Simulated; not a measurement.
## What a change does: single-point calculation on TiAl

System: TiAl (P4/mmm, 2 atoms in the cell).
Method of run 1: DFT r2SCAN, scalar-relativistic, plane waves, PAW, no spin polarisation.

The structure derives from a Materials Project entry. Text and figures count atoms from 1; the logs count them from 0 in places.

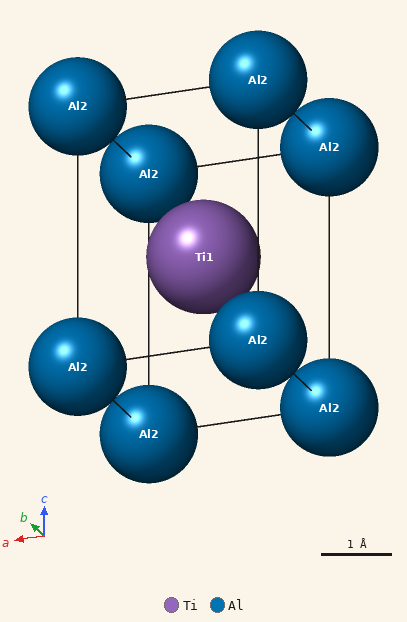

The input geometry (spheres-only view of the cell of the calculation, seen at an oblique angle; atoms are numbered from 1 in the order of the input). An atom can appear more than once, as a periodic image.

The input, run 1:
```yaml
crystal:
  lattice:
    - [2.81075181, 0.0, 0.0]
    - [0.0, 2.81075181, 0.0]
    - [0.0, 0.0, 4.06642192]
  atoms:
    - { symbol: Ti, position: [0.5, 0.5, 0.5] }
    - { symbol: Al, position: [0.0, 0.0, 0.0] }
basis:
  ecutwfc: 500
kpoints:
  mp_grid: { grid: [6, 6, 4] }
hamiltonian:
  xc: r2scan
scf:
  occupations: { method: gaussian, width: 0.1 }
output:
  forces: true
  stress: true
  eigenvalues: true
```

Launched with:
```bash
dft run input.yaml --threads 1 --pin off --max-ram 2560MiB --backend cpu --events-out ev --progress --plain --runs-dir out
```

Hardware: 1 thread of Arm Neoverse V2, 24 GiB of memory available, shared host.

Output, shortened to warnings, some set-up lines, iterations and results (run 1):
```
Basis set: ecut = 500 eV, 815 PW (Γ), exchange–correlation on 96×96×120 points (64 copies of the dense FFT grid, shifted against one another)
Symmetry: 16 space group operations
k-points: 30 of 144
Initial density: superposition of atomic densities (neutral atoms: chi_scale 0, normalization atom), corrected by the library's trained network
[...]
SCF iter   1: F=—  HF=-3045.664442 eV  |F-HF|=—  |Δ(HF+E_count)|=         —  Δρ=1.35e-2  dr2=6.15e-2  dr2_τ=1.83e-2  ethr=1.77e-3  ⟨swp⟩=4.9  Hψ=1849  notcnv=0
SCF iter   2: F=—  HF=-3045.688441 eV  |F-HF|=—  |Δ(HF+E_count)|=   2.40e-2  Δρ=3.67e-3  dr2=2.60e-3  dr2_τ=8.11e-4  ethr=4.10e-4  ⟨swp⟩=3.0  Hψ=925  notcnv=0  defer=5
SCF iter   3: F=—  HF=-3045.688815 eV  |F-HF|=—  |Δ(HF+E_count)|=   3.74e-4  Δρ=1.54e-3  dr2=4.51e-4  dr2_τ=5.01e-5  ethr=1.73e-5  ⟨swp⟩=2.0  Hψ=519  notcnv=0  defer=5
SCF iter   4: F=—  HF=-3045.689147 eV  |F-HF|=—  |Δ(HF+E_count)|=   3.32e-4  Δρ=5.23e-4  dr2=1.46e-4  dr2_τ=6.93e-6  ethr=3.01e-6  ⟨swp⟩=2.1  Hψ=538  notcnv=0  defer=5
SCF iter   5: F=—  HF=-3045.689126 eV  |F-HF|=—  |Δ(HF+E_count)|=   2.05e-5  Δρ=1.05e-4  dr2=1.21e-6  dr2_τ=2.43e-7  ethr=9.72e-7  ⟨swp⟩=2.1  Hψ=435  notcnv=0  defer=5
SCF iter   6: F=—  HF=-3045.689129 eV  |F-HF|=—  |Δ(HF+E_count)|=   3.06e-6  Δρ=1.09e-5  dr2=2.99e-8  dr2_τ=1.79e-9  ethr=6.67e-10  ⟨swp⟩=5.5  Hψ=1693  notcnv=0
SCF iter   7: F=-3045.689129 eV  HF=-3045.689129 eV  |F-HF|=3.27e-11  |Δ(HF+E_count)|=   7.96e-9  Δρ=1.62e-6  dr2=6.89e-10  dr2_τ=4.60e-11  ethr=2.00e-10  ⟨swp⟩=2.0  Hψ=1116  …
SCF 1 converged in 7 iterations: F = -3045.689129 eV  dr2 = 6.89e-10
SCF converged after 7 iterations
Free energy (F): -3045.689129 eV
Harris-Foulkes:  -3045.689129 eV  (|F-HF|=3.27e-11)
Internal energy: -3045.680763 eV  (E = F + TS)
E sigma→0 (E₀):  -3045.684946 eV
Entropy (-TS):   -0.008366 eV (-4.183 meV/atom)
Fermi energy:    11.161407 eV
--- Per-component energies (eV) ---
  E_band       = -177.426239
  E_kinetic    = 297.045989
  E_local      = -1069.110777  (includes V_loc(G=0)·N_el)
  E_nonlocal   = 17.765291
  E_hartree    = 457.810739
  E_xc         = -130.307534
  E_vxc        = -164.790562  (∫ρ·V_xc dr)
  E_paw        = -1530.461674  (= ΣΔE_a)
  E_vpaw       = -184.285159  (= ΣTr[D̂ρ^β])
  E_aug_tail   = 0.000093  (compensation charges beyond the density's cutoff)
  E_vtau       = 10.327860  (kinetic-family band-sum trace: ∫τ·v_τ [+ j·A + Jᵃ·Aᵃ] dr)
  E_ewald      = -1088.109325
  E_core_change = -0.313565  (= ΣΔE_core)
  E_smearing   = -0.008366  (= −TS)
  E_closure    = -0.000000  (closes the sum)
  Σ components = -3045.689129   (vs F -3045.689129, Δ=0.00e0)
--- Forces (eV/Å), atoms counted from 1 ---
  atom   1  Ti     0.00000000     0.00000000     0.00000000
  atom   2  Al    -0.00000000     0.00000000     0.00000000
  max |Σ_I F_I| component: 9.07e-30 eV/Å
--- Stress (GPa, compression-positive) ---
        0.268960       0.000000       0.000000
        0.000000       0.268960       0.000000
        0.000000       0.000000      -0.457246
  P = ⅓ Tr σ = 0.0269 GPa (0.269 kbar)
```

The input of run 2 differs as follows (lines with − go, lines with + come):
```diff
-    - [2.81075181, 0.0, 0.0]
-    - [0.0, 2.81075181, 0.0]
-    - [0.0, 0.0, 4.06642192]
+    - [2.8098424331, 0.0, 0.0]
+    - [0.0, 2.8098424331, 0.0]
+    - [0.0, 0.0, 4.0657672969]
-  mp_grid: { grid: [6, 6, 4] }
+  mp_grid: { grid: [18, 18, 14] }
```

How does run 2 compare with run 1?

With the same functional and potentials, run 2 lies 0.11 meV per atom lower (other lines of the input change too). The number of SCF iterations is the same. The irreducible k-points go from 30 to 440. On the same kind of shared host run 2 took about 8.7 times as long.

Output, shortened to warnings, some set-up lines, iterations and results (run 2):
```
Basis set: ecut = 500 eV, 815 PW (Γ), exchange–correlation on 96×96×120 points (64 copies of the dense FFT grid, shifted against one another)
Symmetry: 16 space group operations
k-points: 440 of 4536
Initial density: superposition of atomic densities (neutral atoms: chi_scale 0, normalization atom), corrected by the library's trained network
[...]
SCF iter   1: F=—  HF=-3045.657746 eV  |F-HF|=—  |Δ(HF+E_count)|=         —  Δρ=1.18e-2  dr2=3.69e-2  dr2_τ=1.90e-2  ethr=1.77e-3  ⟨swp⟩=4.9  Hψ=26823  notcnv=0
SCF iter   2: F=—  HF=-3045.688619 eV  |F-HF|=—  |Δ(HF+E_count)|=   3.09e-2  Δρ=4.30e-3  dr2=3.98e-3  dr2_τ=5.79e-4  ethr=2.46e-4  ⟨swp⟩=2.5  Hψ=13269  notcnv=0  defer=96
SCF iter   3: F=—  HF=-3045.689031 eV  |F-HF|=—  |Δ(HF+E_count)|=   4.12e-4  Δρ=1.99e-3  dr2=9.60e-4  dr2_τ=4.38e-5  ethr=2.65e-5  ⟨swp⟩=2.2  Hψ=6699  notcnv=0  defer=96
SCF iter   4: F=—  HF=-3045.689332 eV  |F-HF|=—  |Δ(HF+E_count)|=   3.01e-4  Δρ=8.90e-4  dr2=2.42e-4  dr2_τ=2.00e-5  ethr=6.40e-6  ⟨swp⟩=2.7  Hψ=7805  notcnv=0  defer=96
SCF iter   5: F=—  HF=-3045.689349 eV  |F-HF|=—  |Δ(HF+E_count)|=   1.70e-5  Δρ=2.10e-4  dr2=6.69e-6  dr2_τ=4.88e-7  ethr=1.61e-6  ⟨swp⟩=2.1  Hψ=6236  notcnv=0  defer=96
SCF iter   6: F=—  HF=-3045.689353 eV  |F-HF|=—  |Δ(HF+E_count)|=   3.98e-6  Δρ=1.92e-5  dr2=4.54e-8  dr2_τ=2.29e-9  ethr=6.67e-10  ⟨swp⟩=3.8  Hψ=21680  notcnv=0
SCF iter   7: F=-3045.689353 eV  HF=-3045.689353 eV  |F-HF|=2.63e-10  |Δ(HF+E_count)|=   3.86e-8  Δρ=2.54e-6  dr2=1.53e-9  dr2_τ=4.23e-11  ethr=3.03e-10  ⟨swp⟩=1.9  Hψ=16936  …
SCF 1 converged in 7 iterations: F = -3045.689353 eV  dr2 = 1.53e-9
SCF converged after 7 iterations
Free energy (F): -3045.689353 eV
Harris-Foulkes:  -3045.689353 eV  (|F-HF|=2.63e-10)
Internal energy: -3045.681882 eV  (E = F + TS)
E sigma→0 (E₀):  -3045.685618 eV
Entropy (-TS):   -0.007471 eV (-3.736 meV/atom)
Fermi energy:    11.123799 eV
--- Per-component energies (eV) ---
  E_band       = -176.558105
  E_kinetic    = 297.207473
  E_local      = -1069.671992  (includes V_loc(G=0)·N_el)
  E_nonlocal   = 17.873462
  E_hartree    = 458.467098
  E_xc         = -130.329077
  E_vxc        = -164.836000  (∫ρ·V_xc dr)
  E_paw        = -1530.536992  (= ΣΔE_a)
  E_vpaw       = -184.404654  (= ΣTr[D̂ρ^β])
  E_aug_tail   = 0.000092  (compensation charges beyond the density's cutoff)
  E_vtau       = 10.339865  (kinetic-family band-sum trace: ∫τ·v_τ [+ j·A + Jᵃ·Aᵃ] dr)
  E_ewald      = -1088.378381
  E_core_change = -0.313565  (= ΣΔE_core)
  E_smearing   = -0.007471  (= −TS)
  E_closure    = -0.000000  (closes the sum)
  Σ components = -3045.689353   (vs F -3045.689353, Δ=0.00e0)
--- Forces (eV/Å), atoms counted from 1 ---
  atom   1  Ti     0.00000000    -0.00000000     0.00000000
  atom   2  Al    -0.00000000    -0.00000000     0.00000000
  max |Σ_I F_I| component: 4.08e-29 eV/Å
--- Stress (GPa, compression-positive) ---
        0.064070       0.000000       0.000000
        0.000000       0.064070       0.000000
        0.000000       0.000000       0.073784
  P = ⅓ Tr σ = 0.0673 GPa (0.673 kbar)
```

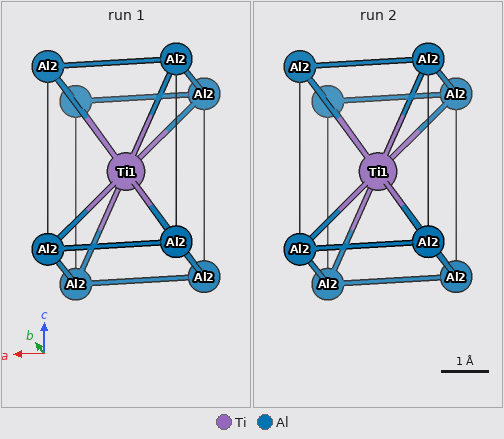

The two input geometries at one scale (ball-and-stick view of the cell of the calculation, seen at an oblique angle). No atom moves by more than 0.005 Å relative to the cell. Cell: a = b 2.811 → 2.810 Å (0.0 %), c stays at 4.066 Å. Volume −0.1 %.

The two runs side by side:

| quantity | run 1 | run 2 |
| --- | --- | --- |
| outcome | converged | converged |
| free energy per atom (eV) | −1522.8446 | −1522.8447 |
| energy per atom, smearing taken to zero (eV) | −1522.8425 | −1522.8428 |
| gap on the mesh (eV) | 0.00 | 0.00 |
| pressure (GPa) | 0.03 | 0.07 |
| volume per atom (Å³) | 16.06 | 16.05 |
| largest force (eV/Å) | 0.000 | 0.000 |
| SCF iterations | 7 | 7 |
| irreducible k-points | 30 | 440 |
| plane waves at Γ | 815 | 815 |
| wall time (shared host) | 2.4 s | 21 s |
